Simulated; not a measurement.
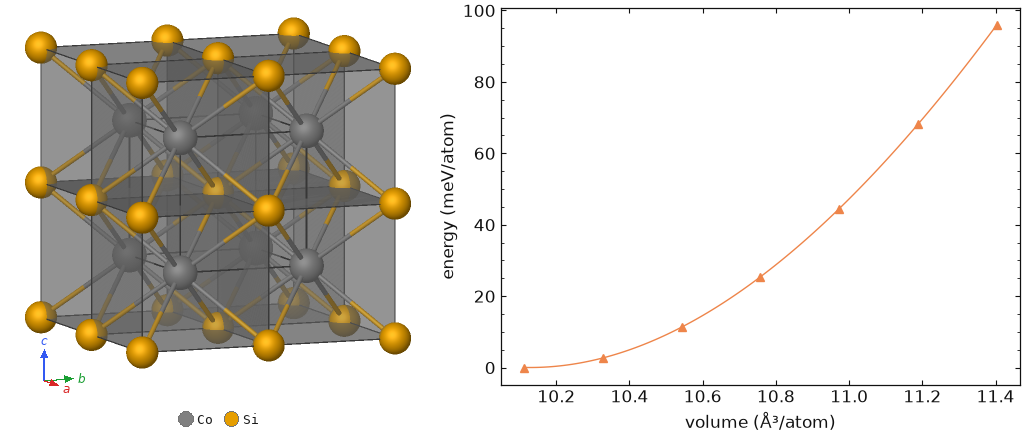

The picture above shows the energy against volume for CoSi, space group Pm-3m (No. 221). The conventional cell is drawn beside the plot.

The given structure:
```
Co Si
1.0
     2.78133    0.00000    0.00000
     0.00000    2.78133    0.00000
     0.00000    0.00000    2.78133
Co Si
1 1
Direct
  0.00000 0.00000 0.00000
  0.50000 0.50000 0.50000
```

How it was computed, with an electronic-structure code: all-electron LAPW DFT, collinear spins; energies at scaled volumes of the given cell, shape and fractions fixed, counted from the fit's minimum, third-order Birch-Murnaghan fit. Level: LDA, collinear spin.

| setting | value |
| --- | --- |
| k mesh | 10×10×10 |
| occupations | Fermi–Dirac |
| smearing width | 0.05 eV |
| potentials | all electron LAPW, scalar relativistic |
| program settings | basis error eV/atom 0.001 |

This calculation gives: equilibrium volume 10.13 Å³/atom and bulk modulus 227 GPa.

Now the level changes from LDA to PBEsol. How do these quantities change?

The equilibrium volume rises from 10.13 to 10.44 Å³/atom (+3.1 %) and the bulk modulus hardly changes (227 and 227 GPa).

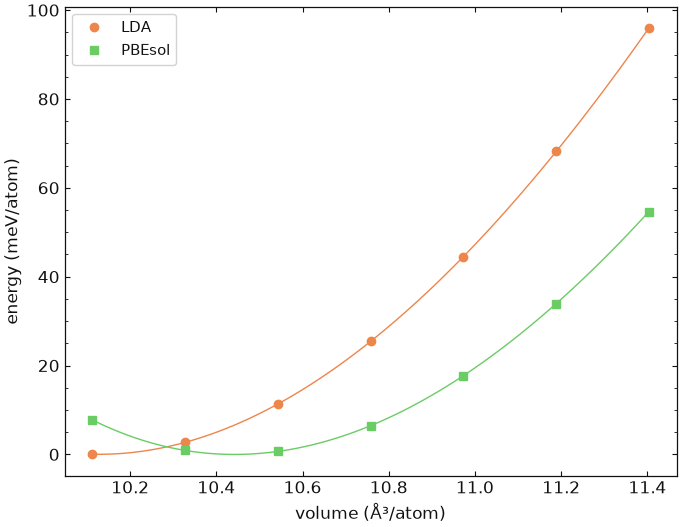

The two results together.

For LDA, limits of the calculation: the fit and the printed pressures don't fully agree, or the minimum lies near the end of the range; the program warns: seeded moment not kept.

V0 and the bulk modulus come from third-order Birch–Murnaghan fits.

Wall time of the runs with 2 atoms in the input: PBEsol equation of state, 29 s; LDA equation of state, 31 s. They ran on 2 threads of AMD EPYC 9R45 (Zen 5). Each time covers all that its run computed. The hosts were shared, so the times are rough. The program was a development build.
